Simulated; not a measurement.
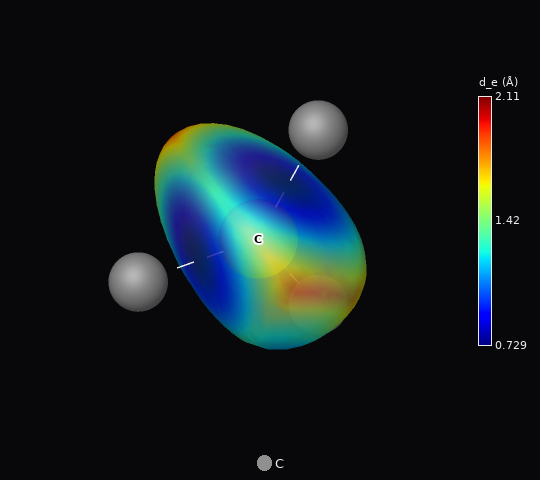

Hirshfeld surface computed for one C atom in LiC12 (P6/mmm, No. 191), coloured by d_e. Dashed lines lead to the closest neighbours outside.

The surface is where the fragment's share of the procrystal density (the sum of the densities of spherically averaged neutral Hartree-Fock atoms) equals one half. d_i and d_e are the distances from the surface to the nearest nucleus inside and outside.

Source of the atomic positions: coordinates from a relaxation with DFT PBE, scalar-relativistic, plane waves, PAW.

```cif
data_structure
_symmetry_space_group_name_H-M 'P6/mmm'
_symmetry_Int_Tables_number 191
_cell_length_a 4.2977
_cell_length_b 4.2977
_cell_length_c 7.7535
_cell_angle_alpha 90.000
_cell_angle_beta 90.000
_cell_angle_gamma 120.000
_cell_volume 124.02
loop_
_atom_site_label
_atom_site_type_symbol
_atom_site_symmetry_multiplicity
_atom_site_Wyckoff_symbol
_atom_site_fract_x
_atom_site_fract_y
_atom_site_fract_z
_atom_site_occupancy
Li1 Li 1 a 0.00000 0.00000 0.00000 1
C1 C 12 n 0.66674 0.66674 0.75425 1
```

What is the shortest distance from the fragment to an atom outside it?

Answer. C–C, 1.43 Å.

How is the surface shared among contacts (nearest atom inside ··· nearest atom outside)?

Answer. C···C 92 %, C···Li 7.6 %. The surface faces 4 neighbours with more than 2 % of its area each: 3 C + 1 Li.

Give the size and shape of the surface.

Answer. It encloses about 4.9 Å³, has an area of about 15 Å² and a globularity of 0.92 (1 for a sphere).

Time and hardware: the PBE cell relaxation behind this (13 atoms in its input) took 43 s of wall time on one thread of Intel Xeon Platinum 8375C (Ice Lake), with a peak memory of 0.62 GiB. Launch command: `dft run input.yaml --threads 1 --pin off --max-ram 2048MiB --backend cpu --events-out ev --progress --plain --runs-dir out`. The host was shared, and the program was a development build.
